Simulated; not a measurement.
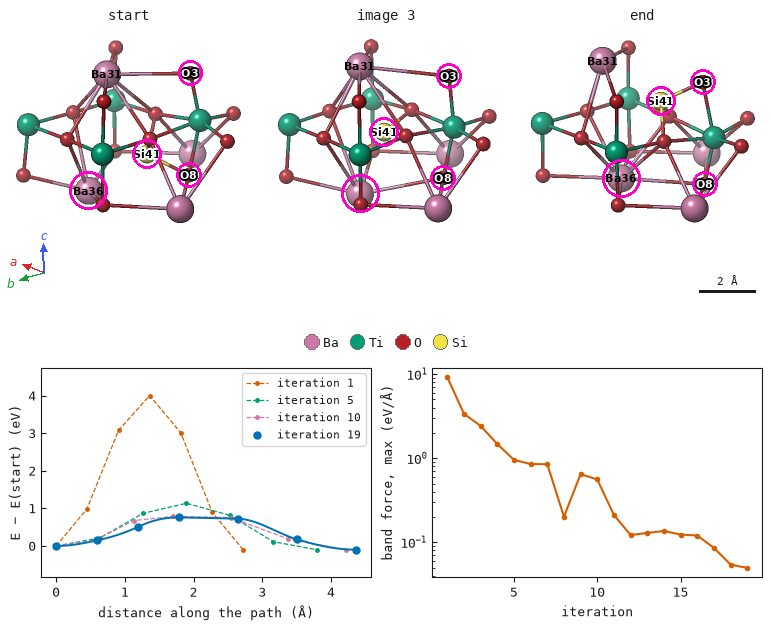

A nudged-elastic-band calculation for BaTiO3 with an interstitial Si (41 atoms in the cell). Images are numbered from 0 (start) to 6 (end). The plot follows the band through its iterations. The picture is a ball-and-stick view of the atoms within 4.0 Å of the middle of the path, seen from a free direction. The atoms that move most are ringed. Bonds to atoms that aren't drawn are left out.

Theory: DFT PBE-D3(BJ), scalar-relativistic, plane waves, PAW. Set-up: plane-wave cutoff 420 eV; k-point mesh 2 × 2 × 2; Gaussian smearing 0.05 eV; 5 movable images; climbing image; force threshold 0.05 eV/Å; iteration limit 32; starting path by image-dependent pair potential.

Q: Judge this run.

A: The run is converged, with reservations. The band converged in 19 iterations. The largest component of the band force went from 9.2 to 0.049 eV/Å. The climbing image converged on the top of the path. A check of its curvatures didn't confirm a first-order saddle. The first iteration put the highest image at 4.01 eV. Forward barrier 0.76 eV, backward barrier 0.86 eV, with image 3 at the top; the reaction energy is −0.10 eV.

Limits of the set-up: the k-point mesh may be coarse for a cell with partly filled bands; the periodic images lie only 8.0 Å apart, so the values are limited by the cell's size.

Cost: 64 min on 4 threads of Arm Neoverse V1 (shared host), peak memory 5.8 GiB.

PAW datasets: the set soft_1.
